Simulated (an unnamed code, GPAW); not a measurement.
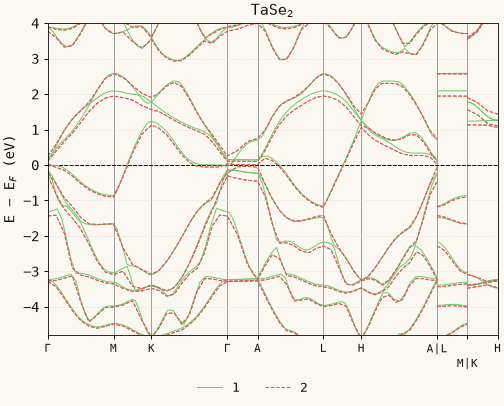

Band structures of CdI2-type TaSe2, space group P-3m1 (No. 164), 3 atoms in the cell (a = 3.510 Å, c = 6.600 Å (hexagonal axes)), by two methods on the same cell. Each is counted from its own Fermi level.

Which curve is which? The methods: PBE+SOC (GPAW), PBE (unnamed code).

Answer. 1 is PBE (unnamed code); 2 is PBE+SOC (GPAW). PBE (unnamed code) gives a metal and PBE+SOC (GPAW) gives a metal. Spin-orbit coupling splits levels that are degenerate without it.

Settings. PBE (unnamed code): unnamed-code PAW, no spin polarisation, no spin-orbit coupling, 9×9×4 k mesh, 420 eV cutoff, Fermi-Dirac smearing of 0.05 eV (unnamed code). PBE+SOC (GPAW): GPAW PAW data sets (gpaw-data 1.2.1), spin-orbit coupling, no magnetisation, 7×7×3 k mesh, 600 eV cutoff, Fermi-Dirac smearing of 0.05 eV (GPAW 26.7.0).

The two runs differ in program as well. The cell is a database's computed one. PBE (unnamed code): an odd number of electrons without spin polarisation forces a metal. PBE+SOC (GPAW): spin-orbit coupling was added after a scalar SCF, so levels and gaps hold it while energy, forces, pressure and moments don't. PBE+SOC (GPAW): this program's spin-orbit splittings come out too wide for heavy elements.

Wall time with 3 atoms in the input: PBE band structure in the unnamed code, 4.8 s on 2 threads of Intel Xeon Platinum 8259CL (Skylake/Cascade Lake). The hosts were shared with other jobs. The unnamed code was a development build.
